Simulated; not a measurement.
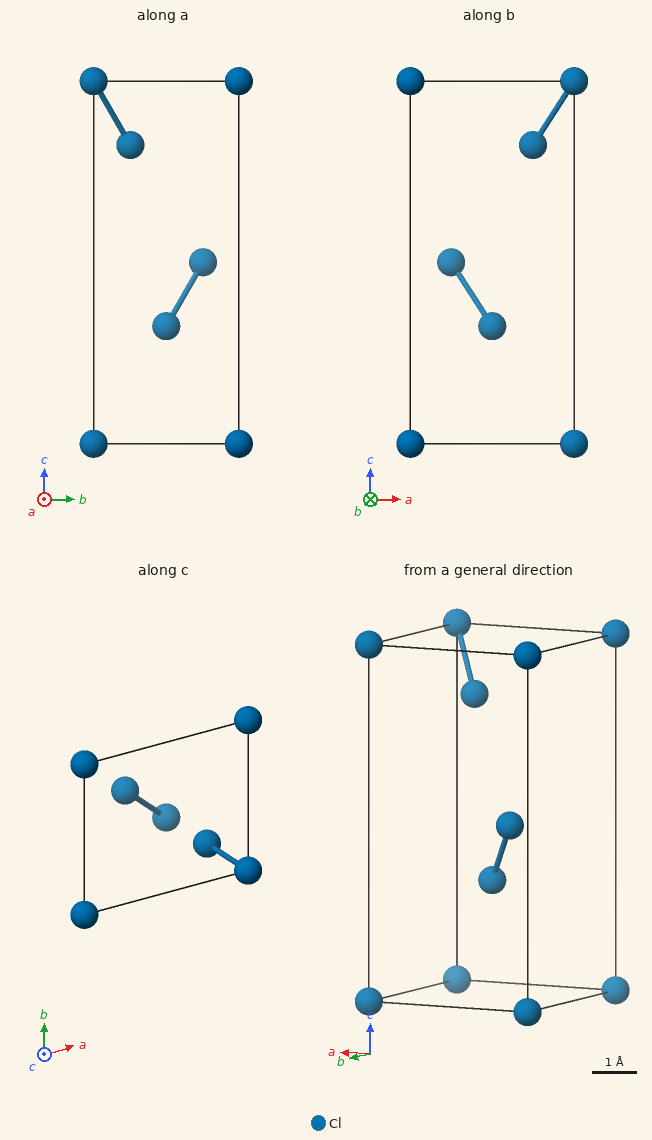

The image is a ball-and-stick drawing of a crystal, viewed along the a axis, along the b axis, along the c axis and from a general direction. The unit cell is drawn as a box.

The cell is given by a = 3.902 Å, b = 3.461 Å, c = 8.344 Å, α = 90.00°, β = 90.00°, γ = 74.87°.

Pairs joined by sticks: Cl–Cl up to 2.37 Å (cut-off distances).

Question: Determine the atoms per cell.

Answer: 4 (chlorine), counting shared atoms by their share.

Question: What is Cl bonded to?

Answer: One Cl at about 1.9 Å.

Question: Does the bonding give isolated units, chains, sheets or a framework?

Answer: The bonds build separate Cl2 groups.

The model was built from a measured structure from the Crystallography Open Database. The cell was then strained or its atoms displaced on purpose. It was run through an electronic-structure code as a DFT input.

At this level of theory the cell isn't at rest (compressed, at 7 GPa and force components up to 3.1 eV/Å), so its distances can differ from those at equilibrium, the more so the softer the solid.

Timing: the PBEsol single point behind this (4 atoms in its input) took 39 s on one thread (processor not recorded). Command: `dft run input.yaml --threads 1 --pin off --max-ram 1331MiB --backend cpu --events-out ev --progress --plain --runs-dir out`. The program was a development build.
